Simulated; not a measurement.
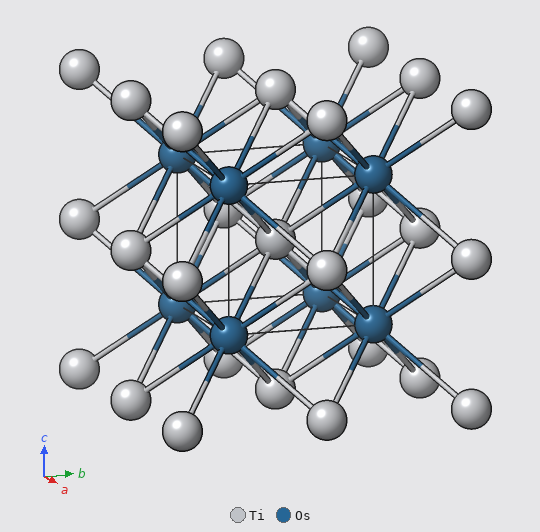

The structure above is drawn in ball-and-stick style and viewed slightly off an axis. The lines enclose the conventional unit cell; boundary atoms appear with their images. Bonded atoms from the next cells complete the picture, in fainter colours. Cell: a = 3.09 Å, b = 3.09 Å, c = 3.09 Å, α = 90.00°, β = 90.00°, γ = 90.00°.

Origin of the cell: a structure as deposited in the Crystallography Open Database. Earlier steps of the study may have refined or changed the cell and positions. A calculation with the program used it as input.

> Characterise what is shown.

Composition: TiOs. The atoms follow space group Pm-3m (No. 221); the Bravais lattice is primitive cubic. Structure type: caesium chloride (CsCl, B2) type. The cell comprises 1 formula unit: 1 Ti, 1 Os. Each Ti atom is coordinated by eight Os in a cubic arrangement at about 2.7 Å. About every Os there are eight Ti in a cubic arrangement at about 2.7 Å. Some metal-metal contacts may not be counted. The bonds build a three-dimensional framework.

Calculation details: unnamed code, DFT PBE, scalar-relativistic, plane waves, PAW; a kinetic-energy cutoff of 420 eV, a 14×14×14 sampling of the Brillouin zone, Gaussian smearing of 0.1 eV, no spin polarisation.

> Classify it as metallic or gapped, with the value.

No gap: in this calculation bands cross the Fermi level.

> State the Bader charges by element.

Ti +1.42 e; Os -1.42 e.

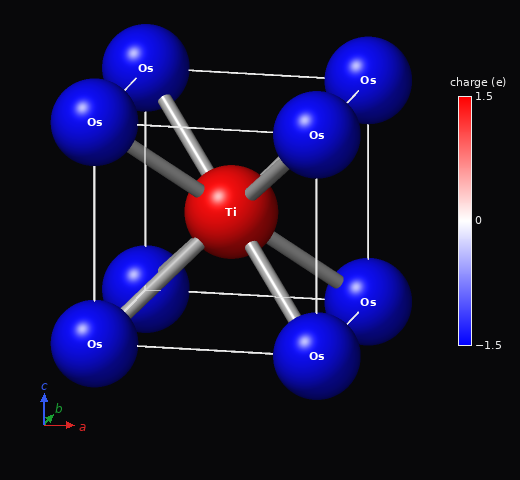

The atoms coloured by those charges. The run's cell of 2 atoms is drawn.

> Is this the optimised geometry for these settings?

Yes. All forces vanish to within 0.01 eV/Å. The pressure is 0.0 GPa, close to zero.

The PBE single point behind this (2 atoms in its input) took 21 s of wall time on one thread of Arm Neoverse V1, with a peak memory of 0.37 GiB. Command: `dft run input.yaml --threads 1 --pin off --max-ram 2560MiB --backend cpu --events-out ev --progress --plain --runs-dir out`. The host was shared with other jobs. The program was a development build.
